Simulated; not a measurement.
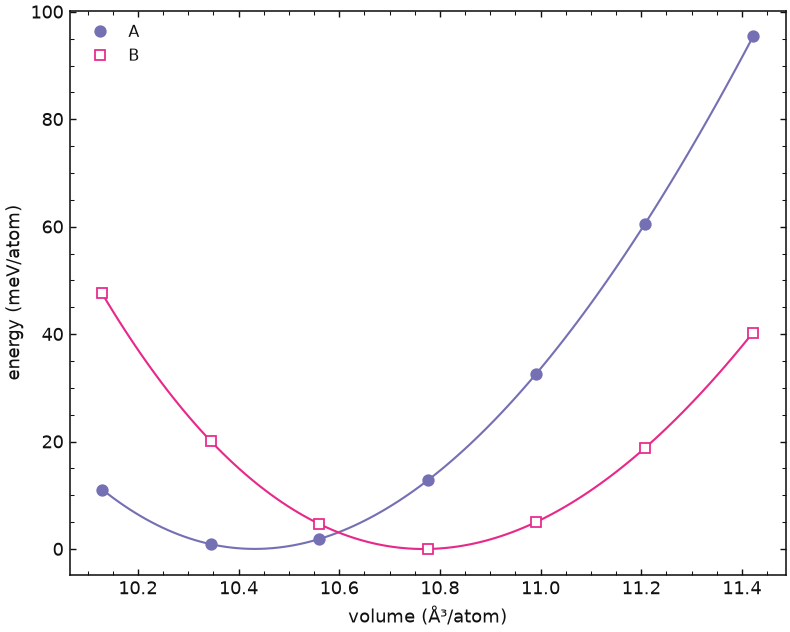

The figure compares two calculations of the energy against volume, each curve from its own zero. The first is for TaN, space group P-6m2 (No. 187).

The cell holds 2 atoms.

Calculation: plane-wave DFT, no spin polarisation; energies at scaled volumes of the given cell, shape and fractions fixed, counted from the fit's minimum, third-order Birch-Murnaghan fit. Level: LDA.

```tsv
setting	value
k mesh	10×10×9
occupations	Fermi–Dirac
smearing width	0.05 eV
potentials	built-in PAW
wave cutoff	420 eV
density cutoff	1680 eV
```

In the second, the level changes from LDA to r2SCAN. The second calculation uses wave cutoff 500.0 eV.

Which of A and B is the second calculation, and what did the change do?

Answer. B. The equilibrium volume rises from 10.43 to 10.77 Å³/atom (+3.3 %) and the bulk modulus falls from 382 to 361 GPa (−5.5 %).

For both, limits of the calculation: the atomic fractions, and in a volume scan the shape, are frozen while scaling, which makes layered, chain and framework solids too stiff.

V0 and the bulk modulus come from third-order Birch–Murnaghan fits.

Wall-clock times with 2 atoms in the input: LDA single point (7 runs), 0.94 to 1.8 s each; r2SCAN single point (7 runs), 2.2 to 3 s each; LDA equation of state, 8.3 s; r2SCAN equation of state, 18 s. They ran on 2 threads of Arm Neoverse V2. Each time covers all that its run computed. The hosts were shared, so the times are rough. The program was a development build.
